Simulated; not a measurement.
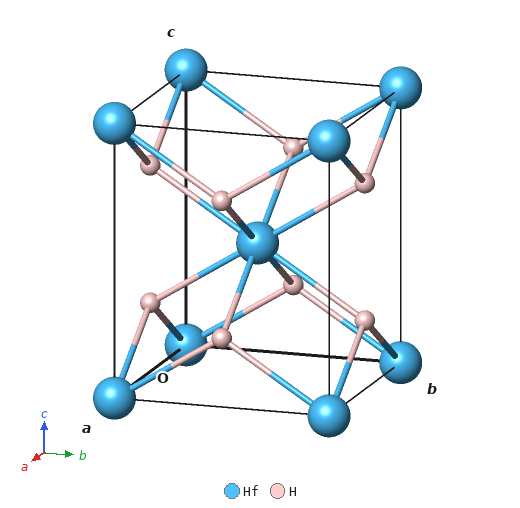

Crystal: HfH2, a calculation's input that goes back to an entry of the Crystallography Open Database (an earlier step may have relaxed or displaced it). One unit cell is drawn above. All values are computed from the atomic coordinates in the standard setting (tolerance 0.002 Å).

```cif
data_structure
_symmetry_space_group_name_H-M 'P 1'
_symmetry_Int_Tables_number 1
_cell_length_a 3.4780
_cell_length_b 3.4780
_cell_length_c 4.3610
_cell_angle_alpha 90.000
_cell_angle_beta 90.000
_cell_angle_gamma 90.000
_cell_volume 52.75
loop_
_atom_site_label
_atom_site_type_symbol
_atom_site_fract_x
_atom_site_fract_y
_atom_site_fract_z
_atom_site_occupancy
Hf1 Hf 0.00000 0.00000 0.00000 1
H1 H 0.00000 0.50000 0.25000 1
H2 H 0.50000 0.00000 0.25000 1
Hf2 Hf 0.50000 0.50000 0.50000 1
H3 H 0.50000 0.00000 0.75000 1
H4 H 0.00000 0.50000 0.75000 1
```

What is its point group?

Answer. 4/mmm (D4h), order 16, tetragonal system: one fourfold axis, four twofold axes, five mirror planes, an inversion centre.

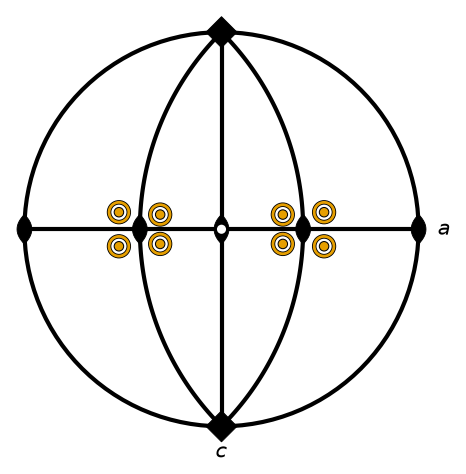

Stereographic projection: filled dots lie in the upper hemisphere, open rings in the lower; heavy lines are mirror planes (a heavy rim: a mirror in the plane of the page); lens, triangle, square and hexagon are 2-, 3-, 4- and 6-fold axes, a lens in an open square is −4, a triangle in an open hexagon −6; thin dashed diameters join the ends of axes that lie in the page; a small open circle marks inversion. The poles are one general form. The b axis points at the viewer.

What does this class allow?

Answer. Class 4/mmm is centrosymmetric, so neither piezoelectric nor pyroelectric; it is not chiral. Its Laue class is 4/mmm.

Cost: the calculation behind this (3 atoms in its input) took 74 s on one thread (processor not recorded). The program was a development build.
